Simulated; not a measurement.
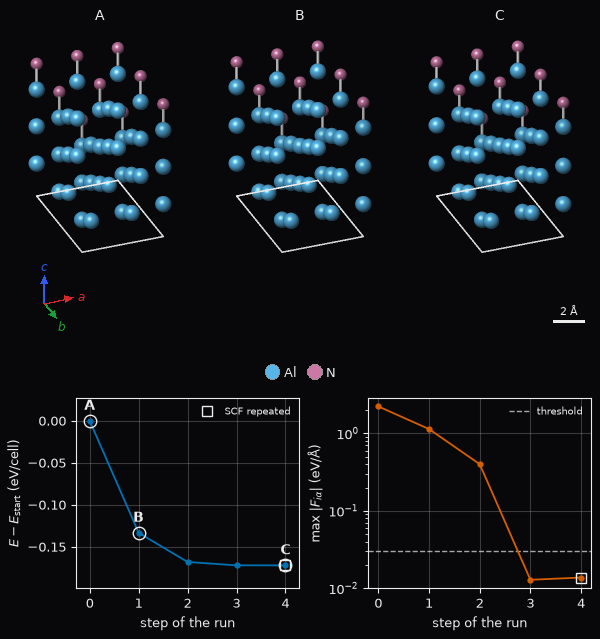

Frames of a constrained relaxation of a slab of composition Al6N (cut from the Fm-3m phase), marked on the history of the run. The picture is a ball-and-stick view of the 2 × 2 repeat of the cell, outlined in the plane, without the vacuum, seen from a free direction.

Case: N put at a top Al site. The slab is the (1 1 0) face of Al with N on it. 3 atoms are held fixed.

Method: DFT PBEsol, scalar-relativistic, plane waves, PAW.

The input:
```yaml
crystal:
  lattice:
    - [2.8394270062, 0.0, 0.0]
    - [0.0, 4.0155561815, 0.0]
    - [0.0, 0.0, 26.0985675155]
  atoms:
    - { symbol: Al, position: [0.5, 0.5, 0.3256883733] }
    - { symbol: Al, position: [0.0, 0.0, 0.3800865123] }
    - { symbol: Al, position: [0.5, 0.5, 0.4344846513] }
    - { symbol: Al, position: [0.0, 0.0, 0.4863154555] }
    - { symbol: Al, position: [0.5, 0.5, 0.5431153486] }
    - { symbol: Al, position: [0.0, 0.0, 0.5914115929] }
    - { symbol: "N", position: [0.0, 0.0, 0.664978849] }
basis:
  ecutwfc: 420
kpoints:
  mp_grid: { grid: [10, 7, 1] }
hamiltonian:
  xc: pbesol
scf:
  occupations: { method: gaussian, width: 0.1 }
output:
  forces: true
  eigenvalues: true
  write_density: true
  write_potential: true
  elf: true
  volumetric_format: npy
relax:
  adjacent_minimum: "off"
  f_tol: 0.03
  max_steps: 70
  constraints: [{ sites: [0, 1, 2] }]
efield:
  axis: 3
  dipole_correction: true
  ramp_width: 0.04
```

Command:
```bash
dft run input.yaml --threads 1 --pin off --max-ram 2560MiB --backend cpu --events-out ev --progress --plain --runs-dir out
```

Describe the path.

Answer. The energy falls by 0.172 eV per cell of the calculation in 3 accepted moves (4 points after the start). Largest force component left free by the constraints: 2.2 eV/Å at the start, 0.014 eV/Å at the end. 1 step only repeated the SCF at the same geometry. The largest move is that of Al6, 0.24 Å along the normal (+c). By element the largest moves are Al 0.24 Å, N 0.11 Å. The lattice vectors keep their values. Among the contacts that change: Al6–N7 1.920 → 1.792 Å. Cost: 38 s on 1 thread of Intel(R) Xeon(R) 6975P-C (Granite Rapids), with other jobs on the host, peak memory 0.54 GiB. From step 0 to 1: Al6 moves most (0.18 Å), energy −0.133 eV per cell of the calculation. From step 1 to 4: Al6 moves most (0.05 Å), energy −38.7 meV per cell of the calculation.

Limits of the set-up: the cell has an odd number of electrons but was run without spin polarisation; the periodic images lie only 2.8 Å apart, so the values are limited by the cell's size.
